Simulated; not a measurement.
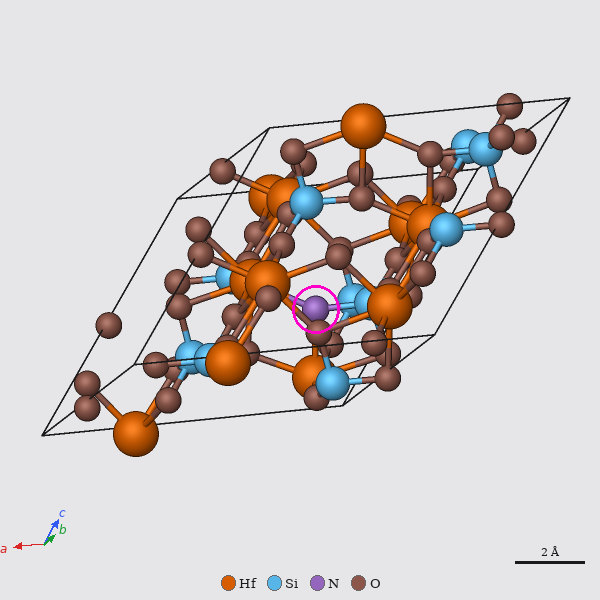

Shown here is a ball-and-stick view of the crystal, taken from a general direction. The supercell is outlined; an atom on or near a face, edge or corner is repeated at each equivalent position. The host is HfSiO4, in a cell of 48 sites, and the cell carries a charge of -1. A ring marks the defect's site.

Name the defect and give its surroundings.

Nitrogen on an oxygen site (a substitutional impurity). It is bonded to two Hf and one Si (about 2.0 to 2.2 Å to Hf, 1.7 Å to Si). Some metal-metal contacts may not be counted.

The atoms were relaxed in the host's cell with DFT PBE, scalar-relativistic, plane waves, PAW.

Cost: the PBE relaxation behind this took 93 s of wall time on 4 threads of Intel Xeon Platinum 8488C (Sapphire Rapids). Shared machine; development build.
